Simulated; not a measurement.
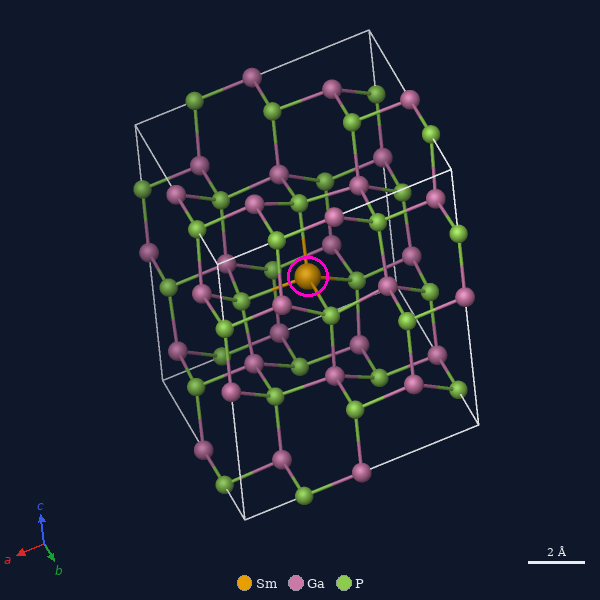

View from a general direction, drawn as a ball-and-stick model. One supercell is outlined, and atoms on its boundary appear in each equivalent place. The host is GaP, in a cell of 32 sites, and the cell is neutral. A ring marks the defect's site.

### Where does the cell differ from the host, and how?

Samarium on a gallium site (a substitutional impurity). It is bonded to four P in a tetrahedral arrangement at about 2.7 Å.

The atoms were relaxed in the host's cell with DFT PBE, scalar-relativistic, plane waves, PAW.

The PBE relaxation behind this (32 atoms in its input) took 2.2 min (wall time) on 8 threads of Arm Neoverse V1, with a peak memory of 2.6 GiB. The machine was shared with other jobs. The program was a development build.
